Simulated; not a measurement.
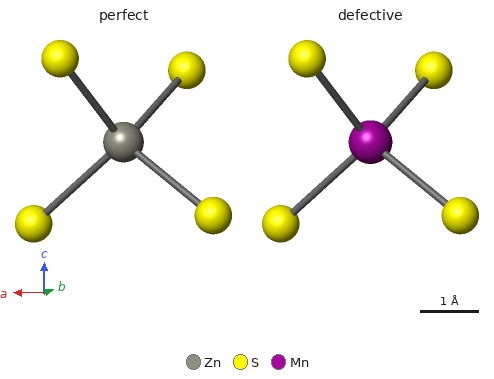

Left: perfect ZnS. Right: the same region with one point defect, after relaxing the atoms in a supercell of 32 sites. Style: ball-and-stick. Shown: the atoms within 3.3 Å of one point, from a free direction.

These are results of DFT PBE, scalar-relativistic, plane waves, PAW, not measurements. Settings: plane-wave cutoff 420 eV; k-point mesh 2 × 2 × 2; occupations gaussian; smearing width 0.01 eV; mesh shifted by (0.5, 0.5, 0.5); collinear spin. The cell is small and the k-mesh coarse, so the numbers are rough. A uniform background neutralises the charged cell. The axes drawn are those of the host's conventional cell.

What kind of defect was made?

A zinc atom is replaced by manganese.

The charge state of the cell is −1.

What does the relaxation do around it?

In the host the Zn atom has 4 S at 2.36 Å; the Mn atom ends with 4 S at 2.36 Å. Of the host's atoms, a zinc atom moves furthest from its site, by 0.03 Å.

Wall time of the runs with 32 atoms in the input, where recorded: PBE single point, 16 s; PBE relaxation, 2.3 min. They ran on 4 threads of Arm Neoverse V1. The times give a sense of scale, and aren't a controlled comparison. The machines were shared, and the program was a development build.
